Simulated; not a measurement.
## CrCl3: an electron-density study

Space group R-3; spin-polarised. Net moment 6.0 μB in the 8-atom cell of the calculation; other magnetic orders weren't tried. The cell comes from a database of computed structures, not from a measurement.

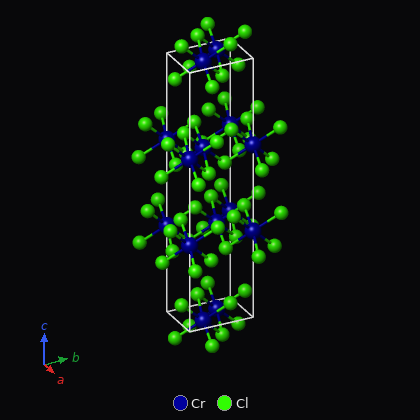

The conventional cell.

```
CELL_PARAMETERS angstrom
-2.99806 5.19278 0.00000
5.99611 0.00000 0.00000
0.00000 0.00000 -17.88521
ATOMIC_POSITIONS crystal
Cr 0.33333 0.66667 0.33320
Cr 0.00000 0.00000 0.66653
Cr 0.66667 0.33333 0.99986
Cr 0.33333 0.66667 0.00014
Cr 0.00000 0.00000 0.33347
Cr 0.66667 0.33333 0.66680
Cl 0.31069 0.97765 0.25866
Cl 0.64402 0.64432 0.92533
Cl 0.97735 0.31098 0.59199
Cl 0.31098 0.33363 0.40801
Cl 0.64432 0.00030 0.07467
Cl 0.97765 0.66697 0.74134
Cl 0.02235 0.33303 0.25866
Cl 0.35568 0.99970 0.92533
Cl 0.68902 0.66637 0.59199
Cl 0.66637 0.97735 0.40801
Cl 0.99970 0.64402 0.07467
Cl 0.33303 0.31069 0.74134
Cl 0.02265 0.68902 0.40801
Cl 0.35598 0.35568 0.07467
Cl 0.68931 0.02235 0.74134
Cl 0.66697 0.68931 0.25866
Cl 0.00030 0.35598 0.92533
Cl 0.33363 0.02265 0.59199
```

The calculation used DFT PBE, scalar-relativistic, plane waves, PAW.

Core electrons are frozen (PAW), so the maps are meaningful between the atoms, not at the nuclei.

### 1. Bonding charge

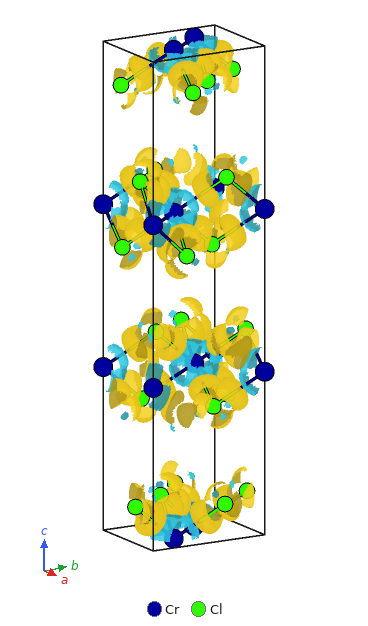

Density of the crystal less the sum of free-atom densities: yellow surfaces at +0.04 and cyan ones at −0.04 e/Å³, in the conventional cell seen slightly off an axis (the regions close to the nuclei are left out). Cores are masked to 0.9 Å (Cr) and 0.7 Å (Cl).

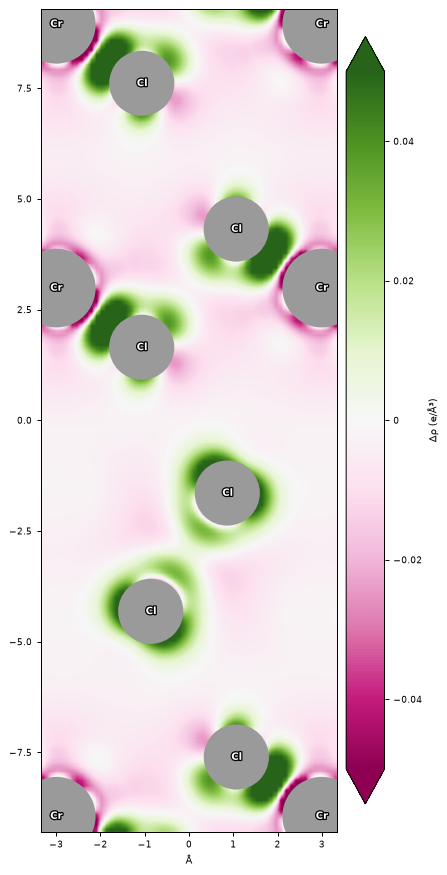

Also shown: a map on the (010) plane of the conventional cell, with grey discs over the atomic cores.

**Describe the bonding charge.**

Cl–Cr (2.35 Å): Δρ is +0.09 e/Å³ at the midpoint.
Cr–Cr (3.46 Å): Δρ is +0.006 e/Å³ at the midpoint (this contact isn't in the plane drawn).
Over the whole cell, outside the masked cores, the largest gain, 0.14 e/Å³, lies 1.0 Å from a chlorine nucleus and 1.4 Å from a chromium one, and the largest loss lies at the edge of the masked core of Cr.
The rearranged charge, half the integral of |Δρ|, is about 0.19 e an atom.
Bader charges: Cr +1.52 and Cl −0.51 e.

### 2. Change of volume

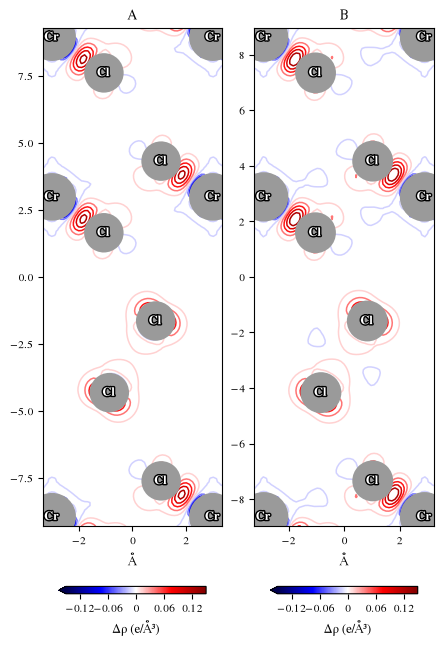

CrCl3: deformation density on the (100) plane of the conventional cell at two volumes, with the same fractional coordinates and one colour scale. Grey discs cover the cores. Panel B has 90 % of the volume of panel A.

**How do bonds, bonding charge and pressure respond to this change of volume?**

From A to B, Cl–Cr goes from 2.35 to 2.27 Å, and Δρ at its midpoint from +0.09 to +0.1 e/Å³. The pressure is 0.9 GPa in A and 8.9 GPa in B. Bader charges in A: Cr +1.52 and Cl −0.51 e; in B: Cr +1.50 and Cl −0.50 e. The rearranged charge is 0.19 e an atom in A and 0.19 e in B. The net moment is 6.00 μB a cell in A and 6.00 μB in B. The scaled cell isn't relaxed: forces reach 1.0 eV/Å.

### 3. Moving an atom

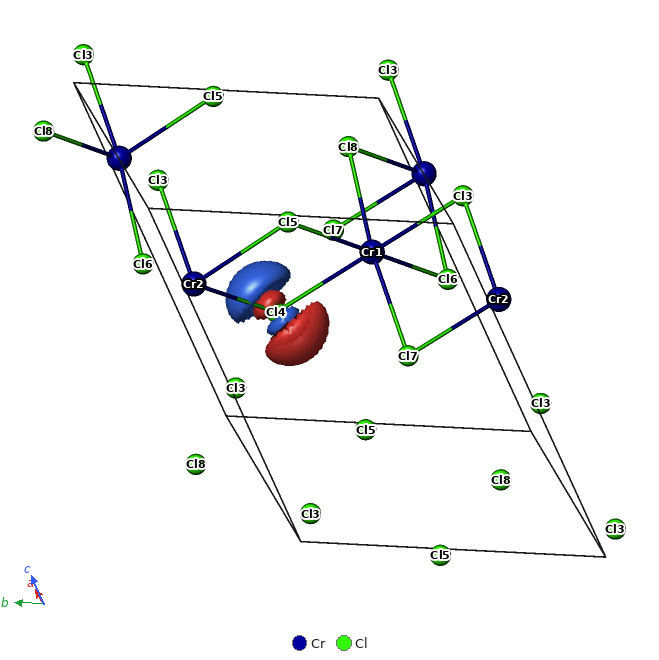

CrCl3: one atom of the 8-atom cell (and its periodic copies) was moved a little. Density after less density before, blue at +0.08 and red at −0.08 e/Å³, seen at an oblique angle; cell a = 6.00 Å, b = 6.00 Å, c = 6.89 Å, α = 64.22°, β = 64.22°, γ = 60.00°. The lobes lie largely inside the PAW sphere, where the density is a smoothed one.

**Which atom moved, and which way?**

Cl4 moved towards the blue lobe, up and to the left in the picture. In the run the shift was 0.05 Å roughly along [0 1 1] in the axes of the cell drawn.

**What restoring force does the calculation give for this move?**

The force on it changes by 0.20 eV/Å along the move, against it: a stiffness of about 3.9 eV/Å² for this sublattice shift.

### 4. Putting it together

Charge passes from Cr (Pauling electronegativity 1.66) to Cl (3.16), the direction that the scale predicts; the Bader charges fall short of whole formal charges, as they usually do. The two pressures give a mean stiffness −ΔP/Δln V of about 75 GPa over this range, with the atoms held at their fractional positions.

Cost: 3 timed runs behind this (inputs of 8 atoms) took 2.1 to 9.1 min of wall time each, on 2 threads of Arm Neoverse N1. Launch command: `dft run input.yaml --threads 2 --pin off --max-ram 4096MiB --backend cpu --events-out ev --progress --plain --runs-dir out`. The hosts were shared, and the program was a development build.
